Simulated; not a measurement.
Start from this file.

```
Ge
1.0
     4.11552    0.00000    0.00000
    -2.05776    3.56414    0.00000
     0.00000    0.00000    6.80079
Ge
4
Direct
  0.66667 0.33333 0.06274
  0.33333 0.66667 0.56274
  0.66667 0.33333 0.43726
  0.33333 0.66667 0.93726
```

Summarise the structure in words.

Answer. The element is germanium. It belongs to space group P6_3/mmc (No. 194) and has a primitive hexagonal lattice. The arrangement is known as hexagonal diamond (lonsdaleite type). The cell holds four atoms. Ge bonds to four Ge in a tetrahedral arrangement at 2.52 to 2.55 Å. The bonds build a three-dimensional framework.

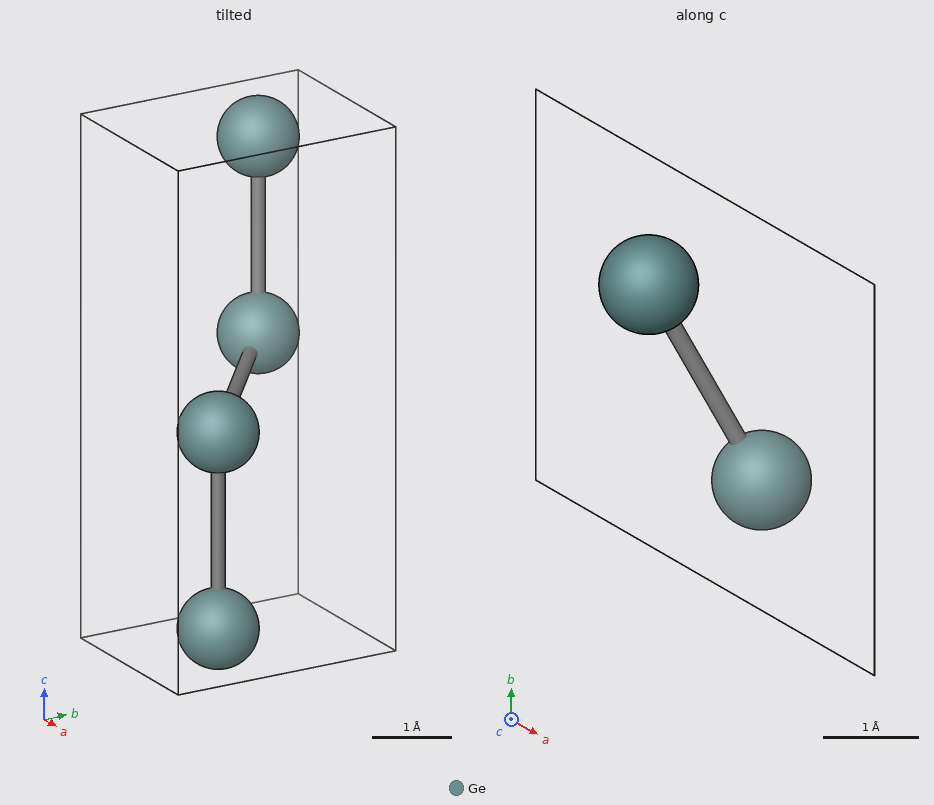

View slightly off an axis and along the c axis, drawn as a ball-and-stick model. The wireframe shows the conventional unit cell. Colours: germanium teal.

Provenance: a structure listed in the Materials Project. Later steps of the study changed the cell or its atoms. A calculation with the program used it as input.

At this level of theory the cell isn't at rest (stretched, at -5 GPa), so its distances can differ from those at equilibrium, the more so the softer the solid.

Timing: the run behind this (4 atoms in its input, 2 SCF iterations) needed 79 s on one thread of Intel Xeon at 2.5 GHz (Skylake/Cascade Lake), with a peak memory of 0.71 GiB. Command: `dft run input.yaml --threads 1 --pin off --max-ram 2560MiB --backend cpu --events-out ev --progress --plain --runs-dir out`. The host was shared with other jobs. The program was a development build.
